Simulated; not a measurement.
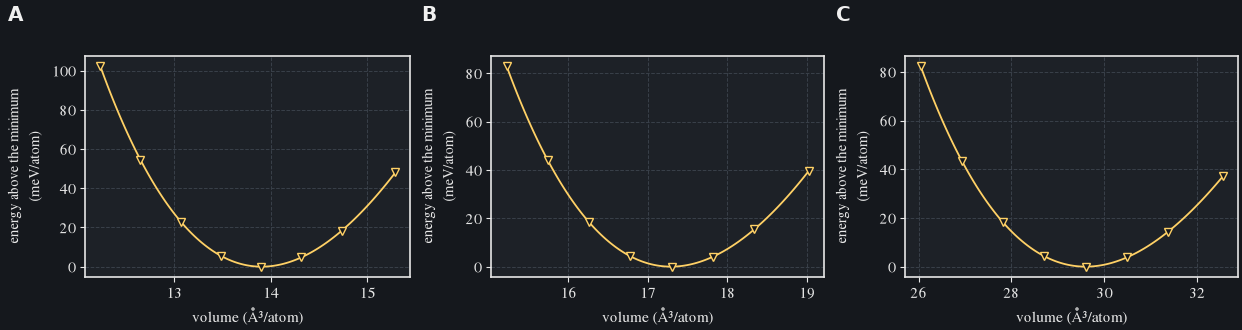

Each panel shows the energy above the minimum against volume for one of these solids: BAs, F-43m (No. 216); InAs, F-43m (No. 216); ScAl₃, Pm-3m (No. 221).

Calculation: third-order Birch-Murnaghan fit to density functional energies at scaled volumes of the given relaxed cell, shape and atoms relaxed at each volume (as far as symmetry leaves them free); energies count from the fitted minimum; plane waves with PAW datasets, Γ-centred k mesh. Level: PBE, no spin polarisation.

### Which panel belongs to which solid?

A is BAs (energy above the minimum from 0.0 meV/atom to 102.4 meV/atom, V0 13.9 Å³/atom, B0 131 GPa); B is ScAl₃ (energy above the minimum from 0.0 meV/atom to 83.1 meV/atom, V0 17.29 Å³/atom, B0 86.2 GPa); C is InAs (energy above the minimum from 0.0 meV/atom to 82.5 meV/atom, V0 29.6 Å³/atom, B0 48.4 GPa).

For BAs, limits of the calculation: a crossing between the sampled k points may be missed.

For InAs, limits of the calculation: a crossing between the sampled k points may be missed; the gap is small or closes, and spin-orbit coupling could change it.

Wall time of the runs with 2 to 4 atoms in the input, where recorded: PBE single point (21 runs), 0.86 to 4.5 s each on one thread; PBE cell relaxation (3 runs), 1.2 to 14 s each on 2 to 4 threads. They ran on various AMD EPYC and Intel Xeon processors. The times give a sense of scale, and aren't a controlled comparison. The hosts were shared, and the program was a development build.
